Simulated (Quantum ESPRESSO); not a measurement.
## A series of single points on ZrPbO3

System: ZrPbO3 (Pm-3m, 5 atoms in the cell).
Method: Kohn-Sham DFT of a periodic cell, PBEsol, GBRV 1.5 PBEsol, no spin polarisation (Quantum ESPRESSO 7.5).

The 7 runs differ only in the geometry, by an even scaling of the cell at fixed fractional positions. The structure derives from a Materials Project entry.

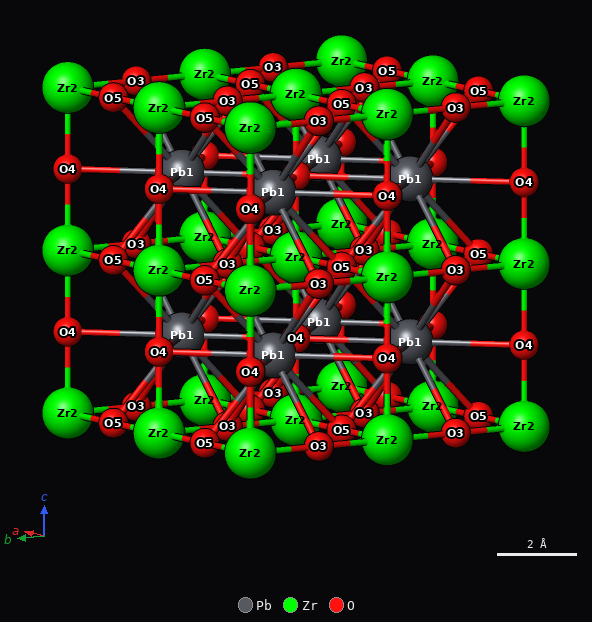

Figure 1. The structure of run 4 (ball-and-stick view of the cell of the calculation, repeated 2 × 2 × 2, seen at an oblique angle; atoms are numbered from 1 in the order of the input). An atom can appear more than once, as a periodic image.

**Input file of run 4**
```
&CONTROL
  calculation = 'scf'
  prefix = 'pwscf'
  outdir = './tmp'
  pseudo_dir = './pseudo'
  tprnfor = .true.
  tstress = .true.
  disk_io = 'low'
/
&SYSTEM
  ibrav = 0
  nat = 5
  ntyp = 3
  ecutwfc = 45
  ecutrho = 360
  nbnd = 31
  occupations = 'smearing'
  smearing = 'fd'
  degauss = 0.00367493
/
&ELECTRONS
  conv_thr = 1d-09
  electron_maxstep = 120
  mixing_beta = 0.5
/
ATOMIC_SPECIES
Pb   207.2000 pb_pbesol_v1.uspp.F.UPF
Zr    91.2240 zr_pbesol_v1.uspp.F.UPF
O     15.9990 o_pbesol_v1.2.uspp.F.UPF
CELL_PARAMETERS angstrom
   4.2089330000    0.0000000000    0.0000000000
   0.0000000000    4.2089330000    0.0000000000
   0.0000000000    0.0000000000    4.2089330000
ATOMIC_POSITIONS crystal
Pb     0.5000000000    0.5000000000    0.5000000000
Zr     0.0000000000    0.0000000000    0.0000000000
O      0.0000000000    0.5000000000    0.0000000000
O      0.0000000000    0.0000000000    0.5000000000
O      0.5000000000    0.0000000000    0.0000000000
K_POINTS automatic
6 6 6 0 0 0
```

**File pp_density.in of run 4**
```
&INPUTPP
  prefix = 'pwscf'
  outdir = './tmp'
  filplot = 'density.dat'
  plot_num = 0
/
&PLOT
  nfile = 1
  filepp(1) = 'density.dat'
  iflag = 3
  output_format = 6
  fileout = 'density.cube'
/
```

**File pp_potential.in of run 4**
```
&INPUTPP
  prefix = 'pwscf'
  outdir = './tmp'
  filplot = 'potential.dat'
  plot_num = 11
/
&PLOT
  nfile = 1
  filepp(1) = 'potential.dat'
  iflag = 3
  output_format = 6
  fileout = 'potential.cube'
/
```

Command:
```bash
OMP_NUM_THREADS=1 mpirun -n 2 pw.x -nk 2 -in pw.in > pw.out
OMP_NUM_THREADS=1 mpirun -n 1 pp.x -in pp_density.in > pp_density.out
OMP_NUM_THREADS=1 mpirun -n 1 pp.x -in pp_potential.in > pp_potential.out
```

Lattice vectors (Å) and fractional positions of run 4:
```
   4.208933    0.000000    0.000000
   0.000000    4.208933    0.000000
   0.000000    0.000000    4.208933
Pb  0.500000  0.500000  0.500000
Zr  0.000000  0.000000  0.000000
O   0.000000  0.500000  0.000000
O   0.000000  0.000000  0.500000
O   0.500000  0.000000  0.000000
```

Run 2 has the same physical settings and fractional positions; its lattice vectors (Å) are:
```
   4.152049    0.000000    0.000000
   0.000000    4.152049    0.000000
   0.000000    0.000000    4.152049
```

**Results, with one run withheld**

| run | volume per atom (Å³) | free energy per atom, from the lowest run given (meV) | pressure (GPa) | gap on the mesh (eV) |
| --- | --- | --- | --- | --- |
| 1 | 14.018 | 0.00 | 2.20 | 2.37 |
| 2 | 14.316 | ? | ? | ? |
| 3 | 14.614 | 4.56 | −4.64 | 2.26 |
| 4 | 14.912 | 15.71 | −7.52 | 2.20 |
| 5 | 15.211 | 31.90 | −10.09 | 2.14 |
| 6 | 15.509 | 52.65 | −12.38 | 2.09 |
| 7 | 15.807 | 77.43 | −14.43 | 2.04 |

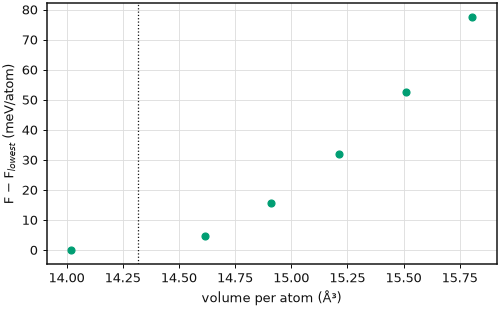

Figure 2. Free energy per atom of the runs given; the dotted line marks run 2.

Fit the runs given and predict run 2.

A cubic polynomial in V^(−2/3) (the Birch–Murnaghan form), fitted to the 6 runs given, misses them by at most 0.03 meV per atom. With x = V^(−2/3) − 0.16447 Å⁻², it reads F = 19.569 − 6919.4 x + 5.6969e+05 x² + 5.1793e+05 x³ (meV per atom). At run 2 it gives −0.88 meV per atom, and the run itself gives −0.90. The slope of the fit gives a pressure −dF/dV of −1.29 GPa there, and the run prints −1.41 GPa. The two needn't agree exactly: the fit is approximate, and the printed stress carries an error of its own. The fit has its minimum at 14.205 Å³ per atom, where V d²F/dV² gives 169 GPa: the bulk modulus at this level, since symmetry fixes the shape and the positions. The gap on the mesh goes, without turning, from 2.37 eV in run 1 to 2.04 eV in run 7; run 2 has 2.32 eV. These are gaps of this functional on this mesh, which can miss the band edges; they aren't the measured gap.

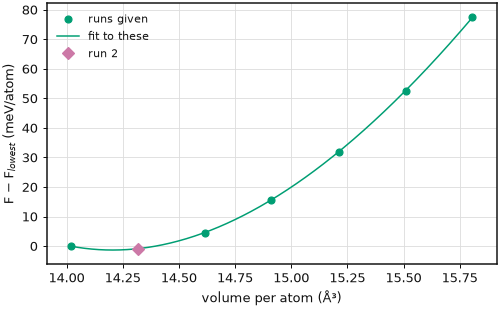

Figure 3. The fit and the withheld run.

**Some lines of the output (run 2)**
```
[...]
     total energy              =    -359.50482423 Ry
     total energy              =    -359.95901186 Ry
     total energy              =    -360.17316874 Ry
     total energy              =    -360.17531278 Ry
     total energy              =    -360.17540938 Ry
     total energy              =    -360.17545248 Ry
     total energy              =    -360.17546075 Ry
     total energy              =    -360.17546238 Ry
     total energy              =    -360.17546250 Ry
     the Fermi energy is    10.9965 ev
!    total energy              =    -360.17546252 Ry
     The total energy is F=E-TS. E is the sum of the following terms:
     Computing stress (Cartesian axis) and pressure
          total   stress  (Ry/bohr**3)                   (kbar)     P=      -14.13
```

Notes on the run: negative rho. Spin–orbit coupling is left out, which matters for Pb.

Cost: 7 timed runs behind this (PBEsol single point; inputs of 5 atoms) took 19 to 22 s of wall time each (median 22 s), on 2 MPI ranks of Arm Neoverse V2. The hosts were shared with other jobs.
